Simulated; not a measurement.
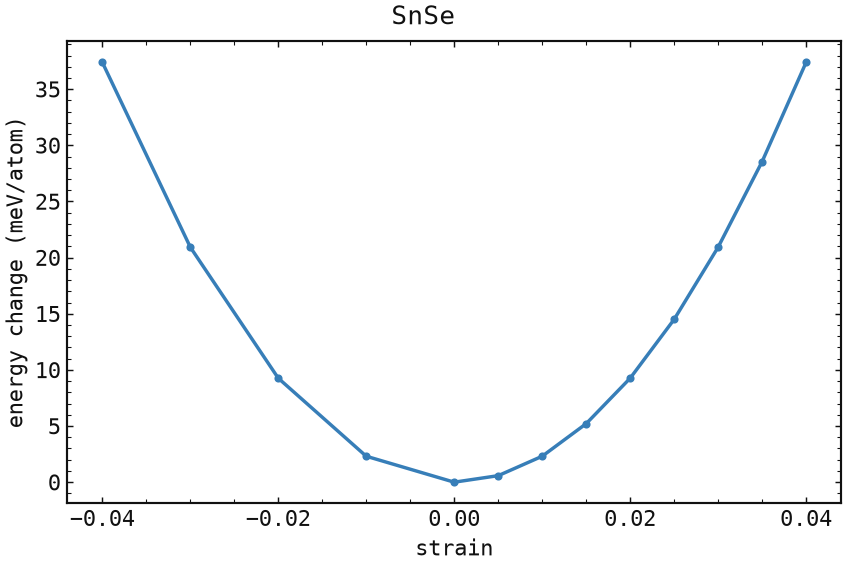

The plot gives the computed energy change against strain for SnSe, space group Fm-3m (No. 225).

Starting cell:
```xyz
2
Lattice="0.0000 2.9466 2.9466 2.9466 0.0000 2.9466 2.9466 2.9466 0.0000" Properties=species:S:1:pos:R:3 pbc="T T T"
Sn    0.0000    0.0000    0.0000
Se    2.9466    2.9466    2.9466
```

Calculation: homogeneous strain of a crystal along one Voigt pattern with engineering shear, fractional coordinates fixed, by plane-wave density functional theory with PAW datasets, free energies less that of the undisturbed cell, pressure positive in compression; scalar-relativistic. Level: LDA, no spin polarisation.

- wave cutoff: 420 eV
- k mesh: 8×8×8
- occupations: Gaussian
- smearing width: 0.05 eV
- k shift: (0, 0, 0) (mesh steps)
- start: relaxed
- strain pattern: (1, -1, 0, 0, 0, 0) (xx yy zz yz xz xy with engineering shear)

The points at strain −0.03, −0.01, 0.02 and 0.04 follow from computed ones by symmetry.

From this curve and the settings, what does the calculation give for the tensile stress summed over the strain pattern, pressure and gap on the k mesh at the same points?

The tensile stress summed over the strain pattern rises from −11.7 GPa at strain −0.040 to 11.7 GPa at 0.040, and changes sign near 0.000. The pressure goes from 0.847 GPa at strain −0.040 to 0.847 GPa at 0.040, not monotonically, with a low of −0.014 GPa at 0.000. The gap on the k mesh stays open and runs from 0.516 eV at strain −0.040 to 0.516 eV at 0.040, with its largest value, 0.777 eV, at 0.000.

```
strain  tensile stress summed over the strain pattern (GPa)  pressure (GPa)  gap on the k mesh (eV)
-0.040                                                -11.7           0.847                   0.516
-0.030                                                 -8.8           0.471                   0.638
-0.020                                                 -5.8           0.201                   0.708
-0.010                                                 -2.9           0.040                   0.745
 0.000                                                  0.0          -0.014                   0.777
 0.005                                                  1.4          -0.001                   0.761
 0.010                                                  2.9           0.040                   0.745
 0.015                                                  4.3           0.107                   0.729
 0.020                                                  5.8           0.201                   0.708
 0.025                                                  7.3           0.323                   0.685
 0.030                                                  8.8           0.471                   0.638
 0.035                                                 10.2           0.646                   0.578
 0.040                                                 11.7           0.847                   0.516
```

Timing: 9 of the runs behind this (LDA single point; inputs of 2 atoms) took 4.4 to 6.5 s of wall time each (median 5.6 s), on one thread of Intel Xeon at 2.5 GHz (Skylake/Cascade Lake), where recorded. Some hosts were shared with other jobs. The program was a development build.
